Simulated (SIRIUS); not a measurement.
**A series of single points on CuI**

System: CuI (P6₃mc, 4 atoms in the cell).
Method: Kohn-Sham DFT of a periodic cell, PBEsol, dojo-sr-pbesol-0.4.1-standard, no spin polarisation (SIRIUS 7.12.0).

The 7 runs differ only in the geometry, by an even scaling of the cell at fixed fractional positions. The structure derives from an entry of the Crystallography Open Database.

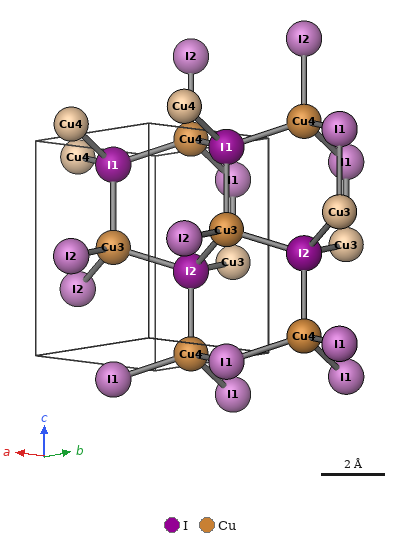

Figure 1. The structure of run 4 (ball-and-stick view of the cell of the calculation, repeated 1 × 2 × 1, seen at an oblique angle; neighbours outside the cell are drawn fainter; atoms are numbered from 1 in the order of the input). An atom can appear more than once, as a periodic image.

**Input of run 4**
```
{
  "control": {
    "processing_unit": "cpu",
    "verbosity": 2,
    "num_bands_to_print": 37,
    "print_forces": true,
    "print_stress": true
  },
  "parameters": {
    "electronic_structure_method": "pseudopotential",
    "xc_functionals": ["XC_GGA_X_PBE_SOL", "XC_GGA_C_PBE_SOL"],
    "gk_cutoff": 9.6,
    "pw_cutoff": 19.2,
    "ngridk": [7, 7, 4],
    "shiftk": [0, 0, 0],
    "smearing": "fermi_dirac",
    "smearing_width": 0.0018374661,
    "num_bands": 37,
    "num_mag_dims": 0,
    "num_dft_iter": 100,
    "energy_tol": 1e-08,
    "density_tol": 1e-06
  },
  "iterative_solver": {
    "type": "davidson",
    "min_tolerance": 1e-10
  },
  "mixer": {
    "type": "anderson",
    "beta": 0.7,
    "max_history": 8
  },
  "settings": {
    "tol_ne": 1e-10,
    "pseudo_grid_cutoff": 6.5
  },
  "unit_cell": {
    "lattice_vectors": [
      [8.144719597137, 0.0, 0.0],
      [-4.072359798569, 7.053534077801, 0.0],
      [0.0, 0.0, 13.398158223597]
    ],
    "atom_coordinate_units": "lattice",
    "atom_types": ["I", "Cu"],
    "atom_files": {
      "Cu": "Cu.json",
      "I": "I.json"
    },
    "atoms": {
      "I": [
        [0.6666666667, 0.3333333333, 0.885],
        [0.3333333333, 0.6666666667, 0.385]
      ],
      "Cu": [
        [0.6666666667, 0.3333333333, 0.5],
        [0.3333333333, 0.6666666667, 0.0]
      ]
    }
  }
}
```

Command:
```bash
upf_to_json Cu.upf
upf_to_json I.upf
OMP_NUM_THREADS=4 sirius.scf --input=sirius.json --output=out.json --task=0
```

Run 3 differs from it as follows:
```diff
-      [8.144719597137, 0.0, 0.0],
-      [-4.072359798569, 7.053534077801, 0.0],
-      [0.0, 0.0, 13.398158223597]
+      [8.090055402414, 0.0, 0.0],
+      [-4.045027701301, 7.006193496453, 0.0],
+      [0.0, 0.0, 13.30823498915]
```

**Results, with one run withheld**

| run | volume per atom (Å³) | free energy per atom, from the lowest run given (meV) | pressure (GPa) | gap on the mesh (eV) |
| --- | --- | --- | --- | --- |
| 1 | 26.804 | 0.00 | −0.67 | 1.13 |
| 2 | 27.374 | 3.97 | −1.57 | 1.07 |
| 3 | 27.945 | ? | ? | ? |
| 4 | 28.515 | 20.52 | −3.04 | 0.97 |
| 5 | 29.085 | 32.38 | −3.64 | 0.92 |
| 6 | 29.655 | 46.25 | −4.16 | 0.88 |
| 7 | 30.226 | 61.84 | −4.62 | 0.84 |

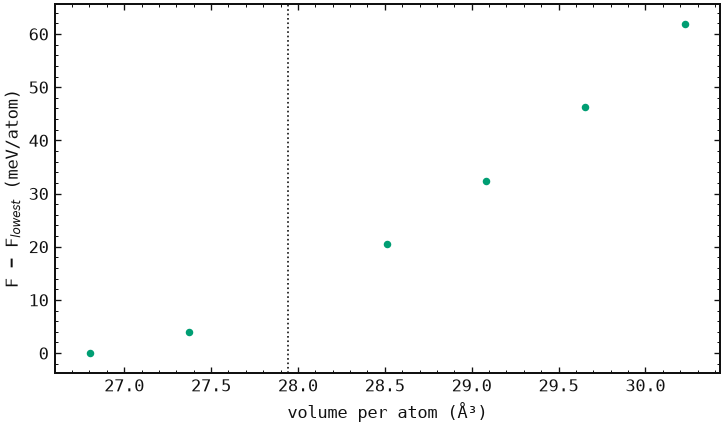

Figure 2. Free energy per atom of the runs given; the dotted line marks run 3.

Fit the runs given and predict run 3.

A cubic polynomial in V^(−2/3) (the Birch–Murnaghan form), fitted to the 6 runs given, misses them by at most 0.01 meV per atom. With x = V^(−2/3) − 0.10701 Å⁻², it reads F = 21.514 − 7714.8 x + 6.4532e+05 x² + 3.9507e+06 x³ (meV per atom). At run 3 it gives 10.94 meV per atom, and the run itself gives 10.93. The slope of the fit gives a pressure −dF/dV of −2.34 GPa there, and the run prints −2.36 GPa. The fit has no minimum inside this range. The gap on the mesh goes, without turning, from 1.13 eV in run 1 to 0.84 eV in run 7; run 3 has 1.02 eV. These are gaps of this functional on this mesh, which can miss the band edges; they aren't the measured gap.

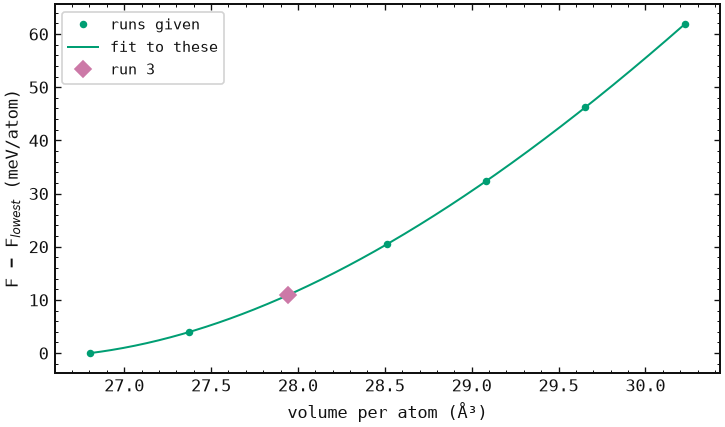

Figure 3. The fit and the withheld run.

**Some lines of the output (run 3)**
```
[...]
[find] Free energy (E-TS)             :    -404.83006917 (Ha),    -809.66013834 (Ry)
[find] band gap (eV)                  :       1.01731733
[find] Efermi                         :       0.26493848
[find] Total energy                   :    -404.83006915 (Ha),    -809.66013830 (Ry)
[find] Free energy (E-TS)             :    -404.83006918 (Ha),    -809.66013836 (Ry)
[find] band gap (eV)                  :       1.01745662
[find] Efermi                         :       0.26493459
[find] Total energy                   :    -404.83006915 (Ha),    -809.66013831 (Ry)
[find] band gap (eV)                  :       1.01763927
[find] Efermi                         :       0.26493081
[find] band gap (eV)                  :       1.01763630
[find] Efermi                         :       0.26493082
[find] band gap (eV)                  :       1.01763643
[find] Efermi                         :       0.26493084
```

Timing: 7 timed runs behind this (PBEsol single point; inputs of 4 atoms) needed 84 s to 1.7 min of wall time each (median 88 s), on 4 threads of AMD EPYC 7R43 (Zen 3). The hosts were shared with other jobs.
